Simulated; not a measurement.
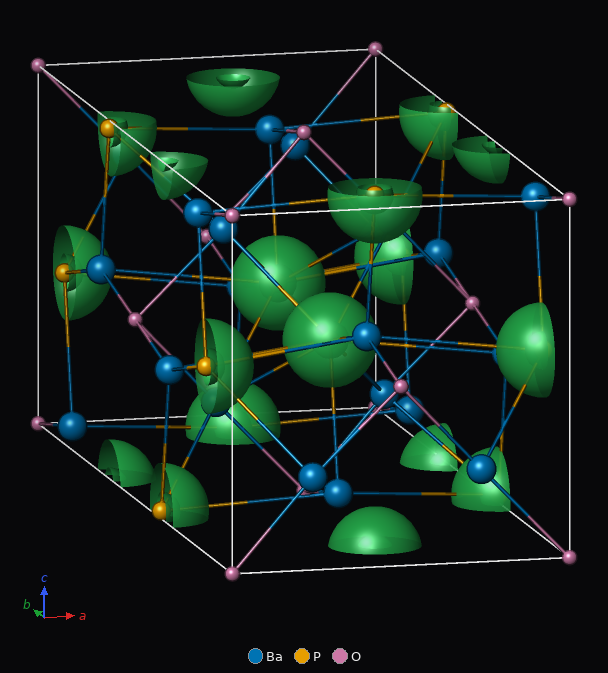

The picture shows: Ba4P2O. Density of the Kohn–Sham states from −8.1 to −7.5 eV about the valence-band maximum (a separate group of bands), scaled to one electron a cell: green surface at 0.02 1/Å³, in the conventional cell seen slightly off an axis.

Space group Cmce. The cell comes from a database of computed structures, not from a measurement.

These are results of DFT PBE, scalar-relativistic, plane waves, PAW, not measurements.

Core electrons are frozen (PAW), so the fields are smoothed inside the atomic spheres.

Input file:

```
crystal:
  lattice:
    - [7.2270139662, 0.0, 0.0]
    - [0.0, 0.0, -7.58962673]
    - [-3.6135069831, 8.3082795187, 0.0]
  atoms:
    - { symbol: Ba, position: [0.3235481, 0.56627228, 0.6470962] }
    - { symbol: Ba, position: [0.6764519, 0.43372772, 0.3529038] }
    - { symbol: Ba, position: [0.8235481, 0.93372772, 0.6470962] }
    - { symbol: Ba, position: [0.1764519, 0.06627228, 0.3529038] }
    - { symbol: Ba, position: [0.76986043, 0.75, 0.03972086] }
    - { symbol: Ba, position: [0.73013957, 0.25, 0.96027914] }
    - { symbol: Ba, position: [0.23013957, 0.25, 0.96027914] }
    - { symbol: Ba, position: [0.26986043, 0.75, 0.03972086] }
    - { symbol: P, position: [0.86516668, 0.52263996, 0.73033336] }
    - { symbol: P, position: [0.13483332, 0.47736004, 0.26966664] }
    - { symbol: P, position: [0.63483332, 0.02263996, 0.26966664] }
    - { symbol: P, position: [0.36516668, 0.97736004, 0.73033336] }
    - { symbol: O, position: [0.5, 0.5, 0.0] }
    - { symbol: O, position: [0.0, 0.0, 0.0] }
basis:
  ecutwfc: 420
  fft_grid_basis: typed
kpoints:
  mp_grid: { grid: [4, 4, 4] }
hamiltonian:
  xc: pbe
  pseudopotentials: { kind: paw }
scf:
  occupations: { method: gaussian, width: 0.05 }
  n_extra_bands: 14
output:
  forces: true
  stress: false
  eigenvalues: true
  bader: false
  write_density: false
  volumetric_format: npy
  band_densities:
    - { e_range: [-1.14, -0.53] }
    - { e_range: [0.53, 1.14] }
    - { e_range: [-3.73, -2.65] }
    - { e_range: [-2.65, -1.59] }
    - { e_range: [-3.74, -0.51] }
    - { e_range: [-8.62, -8.04] }
    - { e_range: [-13.75, -12.08] }
  dos:
    e_range: [-30, 8]
    de: 0.02
    method: { smearing: { sigma: 0.03, scheme: gaussian } }
    projected: { site_lists: { Ba: [Ba], O: [O], P: [P] } }
checkpoint:
  read: start.run
  write: ck
  compress: false
  write_wavefunctions: false
  write_every: 100000
```

Launched as:

```sh
dft run input.yaml --threads 4 --pin off --max-ram 8192MiB --backend cpu --events-out ev --progress --plain --runs-dir out
```

The picture shows the conventional cell (a = 7.23 Å, b = 16.62 Å, c = 7.59 Å, α = 90.00°, β = 90.00°, γ = 90.00°).

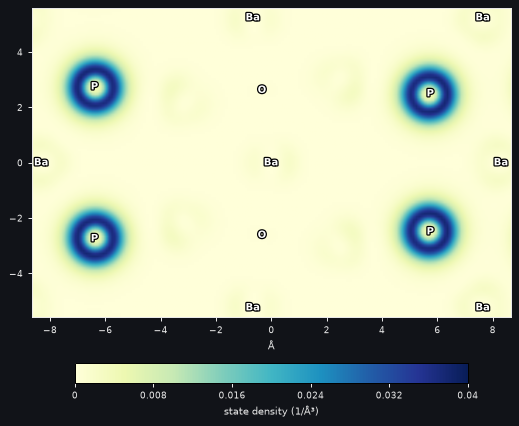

The same field as a map on the (101) plane of the conventional cell.

What is the character of these states?

Löwdin projections on the PAW files' atomic orbitals give P 3s (85 %) and Ba 6s (10 %). In space (atomic cells sized by Bader volumes) the density divides as P about 90 %, Ba about 10 % and O little. It nearly vanishes midway along the shortest Ba–O contact. The group holds 8 electrons when full, in the cell of the calculation (14 atoms). Little of the density lies between the atoms' surroundings.

Run time: 29 s on 4 threads of Arm Neoverse N1 (shared host), peak memory 1.4 GiB.
